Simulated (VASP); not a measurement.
## Si: geometry relaxation (part 2 of 2)

Si (Im-3m, 6 atoms in the cell); Kohn-Sham DFT of a periodic cell, PBE with TS, VASP PAW PBE potentials, recommended, spin-polarised (VASP 6.6.1); cutoff 250 eV, 6×6×6 k-mesh, tetrahedron occupations, collinear spins. The structure derives from a Materials Project entry. Some settings of this run were made unusual or wrong on purpose. The geometry was changed: volume scaled by 1.04.

Geometry of the input (Å; fractional positions):
```
-3.3800  3.3800  3.3800
3.3800  -3.3800  3.3800
3.3800  3.3800  -3.3800
Si 0.5000  0.7500  0.2500
Si 0.2500  0.7500  0.5000
Si 0.2500  0.5000  0.7500
Si 0.5000  0.2500  0.7500
Si 0.7500  0.5000  0.2500
Si 0.7500  0.2500  0.5000
```

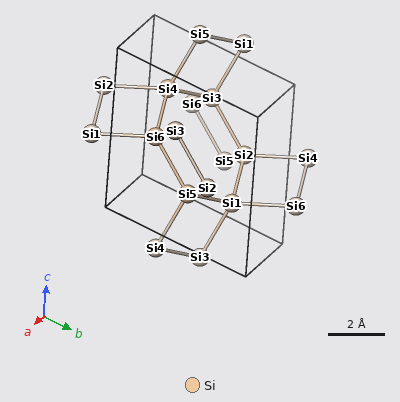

The geometry at step 1 of the log (ball-and-stick view of the cell of the calculation, seen slightly off an axis; neighbours outside the cell are drawn fainter; atoms are numbered from 1 in the order of the input).

Parts of OUTCAR, continued
```
 -----------------------------------------------------------------------------------
      1.68999     -0.00000      3.37998         0.000000     -0.000000      0.000000
      3.37998     -0.00000      1.68999         0.000000     -0.000000      0.000000
      3.37998      1.68999      0.00000        -0.000000     -0.000000     -0.000000
      1.68999      3.37998      0.00000         0.000000      0.000000     -0.000000
     -0.00000      1.68999      3.37998         0.000000     -0.000000      0.000000
     -0.00000      3.37998      1.68999        -0.000000      0.000000      0.000000
 -----------------------------------------------------------------------------------
    total drift:                                0.000000     -0.000000      0.000000

  FREE ENERGIE OF THE ION-ELECTRON SYSTEM (eV)
  ---------------------------------------------------
  free  energy   TOTEN  =       -32.3822456349 eV

  energy  without entropy=      -32.3822456349  energy(sigma->0) =      -32.38224563

--------------------------------------- Ionic step        2  -------------------------------------------

 number of electron      23.9999958 magnetization      -0.0000000

 number of electron      23.9999958 magnetization       0.0000000

------------------------ aborting loop because EDIFF is reached ----------------------------------------

  Tkatchenko/Scheffler method for vdW energy calculation

  Number of pair interactions contributing to vdW energy:   74532

  Edisp (eV):   -1.27020

  FORCE on cell =-STRESS in cart. coord.  units (eV):
  Direction    XX          YY          ZZ          XY          YZ          ZX
  --------------------------------------------------------------------------------------
  -------------------------------------------------------------------------------------
  Total       1.25927     1.25927     1.25927     0.00000     0.00000    -0.00000
  in kB      13.71497    13.71497    13.71497     0.00000     0.00000    -0.00000
  external pressure =       13.71 kB  Pullay stress =        0.00 kB

 VOLUME and BASIS-vectors are now :
 -----------------------------------------------------------------------------
  energy-cutoff  :      250.00
  volume of cell :      147.11
      direct lattice vectors                 reciprocal lattice vectors
    -3.325512889  3.325512889  3.325512889     0.000000000  0.150352748  0.150352748
     3.325512889 -3.325512889  3.325512889     0.150352748  0.000000000  0.150352748
     3.325512889  3.325512889 -3.325512889     0.150352748  0.150352748  0.000000000

 POSITION                                       TOTAL-FORCE (eV/Angst)
 -----------------------------------------------------------------------------------
      1.66276     -0.00000      3.32551         0.000000     -0.000000      0.000000
      3.32551     -0.00000      1.66276        -0.000000      0.000000      0.000000
      3.32551      1.66276      0.00000         0.000000     -0.000000     -0.000000
      1.66276      3.32551      0.00000         0.000000      0.000000     -0.000000
     -0.00000      1.66276      3.32551         0.000000     -0.000000     -0.000000
     -0.00000      3.32551      1.66276        -0.000000     -0.000000      0.000000
 -----------------------------------------------------------------------------------
    total drift:                                0.000000     -0.000000      0.000000

  FREE ENERGIE OF THE ION-ELECTRON SYSTEM (eV)
  ---------------------------------------------------
  free  energy   TOTEN  =       -32.3993592492 eV

  energy  without entropy=      -32.3993592492  energy(sigma->0) =      -32.39935925

--------------------------------------- Ionic step        3  -------------------------------------------

 number of electron      23.9999974 magnetization      -0.0000000

 Free energy of the ion-electron system (eV)
  ---------------------------------------------------
  ext. energy  EPLUGINS =         0.00000000
  ---------------------------------------------------
  free energy    TOTEN  =       -31.16072601 eV

  energy without entropy =      -31.16072601  energy(sigma->0) =      -31.16072601

 E-fermi :   3.9747     XC(G=0):  -8.1078     alpha+bet : -9.5954

 val. band max:        3.9395667562   @ k =   0.5000   0.5000   0.5000
 cond. band min:       4.0727826239   @ k =  -0.3333   0.3333   0.3333
 fundamental gap:      0.1332158677
 Fermi energy:         3.9747497391

 spin component 1

 k-point     1 :       0.0000    0.0000    0.0000
  band No.  band energies     occupation
      1      -7.7894      1.00000
      2      -3.2719      1.00000
      3      -3.2719      1.00000
      4      -3.1600      1.00000
      5      -3.1600      1.00000
      6      -3.1600      1.00000
      7       1.0992      1.00000
      8       1.0992      1.00000
      9       1.0992      1.00000
     10       1.8714      1.00000
     11       1.8714      1.00000
     12       1.8714      1.00000
     13       5.9890      0.00000
     14       5.9890      0.00000
     15       5.9890      0.00000
     16       6.5091      0.00000

 k-point     2 :       0.1667    0.0000    0.0000
  band No.  band energies     occupation
      1      -7.6525      1.00000
      2      -4.4171      1.00000
      3      -3.8308      1.00000
      4      -3.2408      1.00000
      5      -2.4167      1.00000
      6      -2.0086      1.00000
      7       0.7757      1.00000
      8       0.8584      1.00000
      9       1.4135      1.00000
     10       1.7432      1.00000
     11       2.0334      1.00000
     12       2.3245      1.00000
     13       5.1410      0.00000
     14       5.4612      0.00000
     15       6.1328      0.00000
     16       6.8601      0.00000

 k-point     3 :       0.3333    0.0000    0.0000
  band No.  band energies     occupation
      1      -7.2604      1.00000
      2      -5.4871      1.00000
      3      -4.2127      1.00000
      4      -3.3856      1.00000
      5      -1.5383      1.00000
      6      -0.9318      1.00000
      7       0.4297      1.00000
      8       0.4678      1.00000
      9       1.2170      1.00000
     10       2.0372      1.00000
     11       2.1509      1.00000
     12       2.9586      1.00000
     13       4.8847      0.00000
     14       5.4277      0.00000
     15       6.5345      0.00000
     16       7.3549      0.00000

 k-point     4 :       0.5000    0.0000    0.0000
  band No.  band energies     occupation
      1      -6.8537      1.00000
      2      -6.1265      1.00000
      3      -4.3426      1.00000
      4      -3.4514      1.00000
      5      -1.0011      1.00000
      6      -0.2769      1.00000
      7       0.1293      1.00000
      8       0.3053      1.00000
      9       0.7383      1.00000
     10       1.8829      1.00000
     11       2.6310      1.00000
     12       3.2458      1.00000
     13       5.1136      0.00000
     14       6.2535      0.00000
     15       6.5911      0.00000
     16       6.7408      0.00000

 k-point     5 :       0.1667    0.1667    0.0000
  band No.  band energies     occupation
      1      -7.3855      1.00000
      2      -5.1315      1.00000
      3      -4.4325      1.00000
      4      -2.9109      1.00000
      5      -2.1755      1.00000
      6      -1.0066      1.00000
      7       0.2457      1.00000
      8       1.0918      1.00000
      9       1.1270      1.00000
     10       1.8585      1.00000
     11       2.4278      1.00000
     12       2.4830      1.00000
     13       4.7910      0.00000
     14       5.6648      0.00000
     15       5.9598      0.00000
     16       7.6038      0.00000

 [... the levels of 10 k-points are left out ...]

 k-point    16 :       0.5000    0.5000    0.5000
  band No.  band energies     occupation
      1      -6.2797      1.00000
      2      -6.2797      1.00000
      3      -3.7984      1.00000
      4      -3.7984      1.00000
      5      -3.7984      1.00000
      6      -1.6172      1.00000
      7       2.1177      1.00000
      8       2.1177      1.00000
      9       2.1177      1.00000
     10       3.9396      1.00000
     11       3.9396      1.00000
     12       3.9396      1.00000
     13       4.3029      0.00000
     14       4.3029      0.00000
     15       4.3029      0.00000
     16       7.0578      0.00000
 Fermi energy:         3.9747497391

 spin component 2

 k-point     1 :       0.0000    0.0000    0.0000
  band No.  band energies     occupation
      1      -7.7894      1.00000
      2      -3.2719      1.00000
      3      -3.2719      1.00000
      4      -3.1600      1.00000
      5      -3.1600      1.00000
      6      -3.1600      1.00000
      7       1.0992      1.00000
      8       1.0992      1.00000
      9       1.0992      1.00000
     10       1.8714      1.00000
     11       1.8714      1.00000
     12       1.8714      1.00000
     13       5.9890      0.00000
     14       5.9890      0.00000
     15       5.9890      0.00000
     16       6.5084      0.00000

 k-point     2 :       0.1667    0.0000    0.0000
  band No.  band energies     occupation
      1      -7.6525      1.00000
      2      -4.4171      1.00000
      3      -3.8308      1.00000
      4      -3.2408      1.00000
      5      -2.4167      1.00000
      6      -2.0086      1.00000
      7       0.7757      1.00000
      8       0.8584      1.00000
      9       1.4135      1.00000
     10       1.7432      1.00000
     11       2.0334      1.00000
     12       2.3245      1.00000
     13       5.1410      0.00000
     14       5.4613      0.00000
     15       6.1328      0.00000
     16       6.8603      0.00000

 k-point     3 :       0.3333    0.0000    0.0000
  band No.  band energies     occupation
      1      -7.2604      1.00000
      2      -5.4871      1.00000
      3      -4.2127      1.00000
      4      -3.3856      1.00000
      5      -1.5383      1.00000
      6      -0.9318      1.00000
      7       0.4297      1.00000
      8       0.4678      1.00000
      9       1.2170      1.00000
     10       2.0372      1.00000
     11       2.1509      1.00000
     12       2.9585      1.00000
     13       4.8847      0.00000
     14       5.4278      0.00000
     15       6.5345      0.00000
     16       7.3550      0.00000

 k-point     4 :       0.5000    0.0000    0.0000
  band No.  band energies     occupation
      1      -6.8537      1.00000
      2      -6.1265      1.00000
      3      -4.3426      1.00000
      4      -3.4514      1.00000
      5      -1.0011      1.00000
      6      -0.2769      1.00000
      7       0.1294      1.00000
      8       0.3053      1.00000
      9       0.7383      1.00000
     10       1.8829      1.00000
     11       2.6310      1.00000
     12       3.2458      1.00000
     13       5.1136      0.00000
     14       6.2536      0.00000
     15       6.5911      0.00000
     16       6.7425      0.00000

 k-point     5 :       0.1667    0.1667    0.0000
  band No.  band energies     occupation
      1      -7.3855      1.00000
      2      -5.1315      1.00000
      3      -4.4325      1.00000
      4      -2.9109      1.00000
      5      -2.1755      1.00000
      6      -1.0066      1.00000
      7       0.2457      1.00000
      8       1.0918      1.00000
      9       1.1270      1.00000
     10       1.8585      1.00000
     11       2.4278      1.00000
     12       2.4830      1.00000
     13       4.7910      0.00000
     14       5.6648      0.00000
     15       5.9598      0.00000
     16       7.6041      0.00000

 [... the levels of 10 k-points are left out ...]

 k-point    16 :       0.5000    0.5000    0.5000
  band No.  band energies     occupation
      1      -6.2797      1.00000
      2      -6.2797      1.00000
      3      -3.7984      1.00000
      4      -3.7984      1.00000
      5      -3.7984      1.00000
      6      -1.6172      1.00000
      7       2.1177      1.00000
      8       2.1177      1.00000
      9       2.1177      1.00000
     10       3.9395      1.00000
     11       3.9395      1.00000
     12       3.9395      1.00000
     13       4.3029      0.00000
     14       4.3029      0.00000
     15       4.3029      0.00000
     16       7.0579      0.00000

------------------------ aborting loop because EDIFF is reached ----------------------------------------

  Hirshfeld charges:
            ion         q(e)
   ------------------------------
      1     Si       0.00000000
      2     Si      -0.00000000
      3     Si       0.00000000
      4     Si       0.00000000
      5     Si       0.00000000
      6     Si      -0.00000000

  Tkatchenko/Scheffler method for vdW energy calculation

  Number of pair interactions contributing to vdW energy:   73182

  Edisp (eV):   -1.25092

  FORCE on cell =-STRESS in cart. coord.  units (eV):
  Direction    XX          YY          ZZ          XY          YZ          ZX
  --------------------------------------------------------------------------------------
  -------------------------------------------------------------------------------------
  Total      -0.07542    -0.07542    -0.07542    -0.00000    -0.00000     0.00000
  in kB      -0.80568    -0.80568    -0.80568    -0.00000    -0.00000     0.00000
  external pressure =       -0.81 kB  Pullay stress =        0.00 kB

 VOLUME and BASIS-vectors are now :
 -----------------------------------------------------------------------------
  energy-cutoff  :      250.00
  volume of cell :      149.97
      direct lattice vectors                 reciprocal lattice vectors
    -3.346974560  3.346974560  3.346974560     0.000000000  0.149388647  0.149388647
     3.346974560 -3.346974560  3.346974560     0.149388647  0.000000000  0.149388647
     3.346974560  3.346974560 -3.346974560     0.149388647  0.149388647  0.000000000

 POSITION                                       TOTAL-FORCE (eV/Angst)
 -----------------------------------------------------------------------------------
      1.67349      0.00000      3.34697        -0.000000     -0.000000      0.000000
      3.34697      0.00000      1.67349         0.000000      0.000000      0.000000
      3.34697      1.67349      0.00000         0.000000      0.000000     -0.000000
      1.67349      3.34697      0.00000        -0.000000      0.000000     -0.000000
      0.00000      1.67349      3.34697        -0.000000     -0.000000      0.000000
      0.00000      3.34697      1.67349        -0.000000     -0.000000      0.000000
 -----------------------------------------------------------------------------------
    total drift:                                0.000000     -0.000000      0.000000

  FREE ENERGIE OF THE ION-ELECTRON SYSTEM (eV)
  ---------------------------------------------------
  free  energy   TOTEN  =       -32.4116429765 eV

  energy  without entropy=      -32.4116429765  energy(sigma->0) =      -32.41164298

 reached required accuracy - stopping structural energy minimisation

 total charge

# of ion       s       p       d       tot
------------------------------------------
    1        0.761   0.931   0.000   1.693
    2        0.761   0.931   0.000   1.693
    3        0.761   0.931   0.000   1.693
    4        0.761   0.931   0.000   1.693
    5        0.761   0.931   0.000   1.693
    6        0.761   0.931   0.000   1.693
--------------------------------------------------
tot          4.569   5.587   0.000  10.156

 magnetization (x)

# of ion       s       p       d       tot
------------------------------------------
    1        0.000  -0.000   0.000   0.000
    2        0.000  -0.000   0.000   0.000
    3        0.000  -0.000   0.000   0.000
    4        0.000  -0.000   0.000   0.000
    5        0.000  -0.000   0.000   0.000
    6        0.000  -0.000   0.000   0.000
--------------------------------------------------
tot          0.000  -0.000   0.000   0.000
```

CONTCAR
```
Si
   1.00000000000000
    -3.3469745600243561    3.3469745600243561    3.3469745600243561
     3.3469745600243561   -3.3469745600243561    3.3469745600243561
     3.3469745600243561    3.3469745600243561   -3.3469745600243561
  Si
     6
Direct
     0.5000000000000000    0.7500000000000000    0.2500000000000000
     0.2500000000000000    0.7500000000000000    0.5000000000000000
     0.2500000000000000    0.5000000000000000    0.7500000000000000
     0.5000000000000000    0.2500000000000000    0.7500000000000000
     0.7500000000000000    0.5000000000000000    0.2500000000000000
     0.7500000000000000    0.2500000000000000    0.5000000000000000

  0.00000000E+00  0.00000000E+00  0.00000000E+00
  0.00000000E+00  0.00000000E+00  0.00000000E+00
  0.00000000E+00  0.00000000E+00  0.00000000E+00
  0.00000000E+00  0.00000000E+00  0.00000000E+00
  0.00000000E+00  0.00000000E+00  0.00000000E+00
  0.00000000E+00  0.00000000E+00  0.00000000E+00
```

Trajectory as extended XYZ (Å, eV, eV/Å), 3 frames, from step=0 to step=2
```
6
Lattice="-3.3800 3.3800 3.3800 3.3800 -3.3800 3.3800 3.3800 3.3800 -3.3800" Properties=species:S:1:pos:R:3:forces:R:3 step=0 energy=-32.38225
Si    1.6900    0.0000    3.3800    0.0000   0.0000   0.0000
Si    3.3800    0.0000    1.6900    0.0000   0.0000   0.0000
Si    3.3800    1.6900    0.0000    0.0000   0.0000   0.0000
Si    1.6900    3.3800    0.0000    0.0000   0.0000   0.0000
Si    0.0000    1.6900    3.3800    0.0000   0.0000   0.0000
Si    0.0000    3.3800    1.6900    0.0000   0.0000   0.0000
6
Lattice="-3.3255 3.3255 3.3255 3.3255 -3.3255 3.3255 3.3255 3.3255 -3.3255" Properties=species:S:1:pos:R:3:forces:R:3 step=1 energy=-32.39936
Si    1.6628    0.0000    3.3255    0.0000   0.0000   0.0000
Si    3.3255    0.0000    1.6628    0.0000   0.0000   0.0000
Si    3.3255    1.6628    0.0000    0.0000   0.0000   0.0000
Si    1.6628    3.3255    0.0000    0.0000   0.0000   0.0000
Si    0.0000    1.6628    3.3255    0.0000   0.0000   0.0000
Si    0.0000    3.3255    1.6628    0.0000   0.0000   0.0000
6
Lattice="-3.3470 3.3470 3.3470 3.3470 -3.3470 3.3470 3.3470 3.3470 -3.3470" Properties=species:S:1:pos:R:3:forces:R:3 step=2 energy=-32.41164
Si    1.6735    0.0000    3.3470    0.0000   0.0000   0.0000
Si    3.3470    0.0000    1.6735    0.0000   0.0000   0.0000
Si    3.3470    1.6735    0.0000    0.0000   0.0000   0.0000
Si    1.6735    3.3470    0.0000    0.0000   0.0000   0.0000
Si    0.0000    1.6735    3.3470    0.0000   0.0000   0.0000
Si    0.0000    3.3470    1.6735    0.0000   0.0000   0.0000
```

Outcome

```csv
quantity,value
outcome,converged
space group (tolerance 0.01 Å),Im-3m (229)
electrons treated,24
free energy,−32.4116 eV
dispersion energy,−1.2509 eV
Fermi energy,3.975 eV
gap on the k-point mesh,0.13 eV
net moment of the cell,0.00 μB
pressure,−0.08 GPa
final volume,149.97 Å³
largest force (length of the vector) at the end,under 0.001 eV/Å
final cell,"a = 5.797 Å, b = 5.797 Å, c = 5.797 Å, α = 109.47°, β = 109.47°, γ = 109.47°"
hardware,"1 thread of Intel Xeon (Granite Rapids), 64 GiB of memory available, shared host"
wall time,20 s
peak memory,0.15 GiB
```

Some settings of this run were drawn to be unusual or wrong (NELM set to 50; NSW set to 30; ENCUT set to 250; PREC set to Normal). It converged; results that depend on the unusual settings are not reference values.
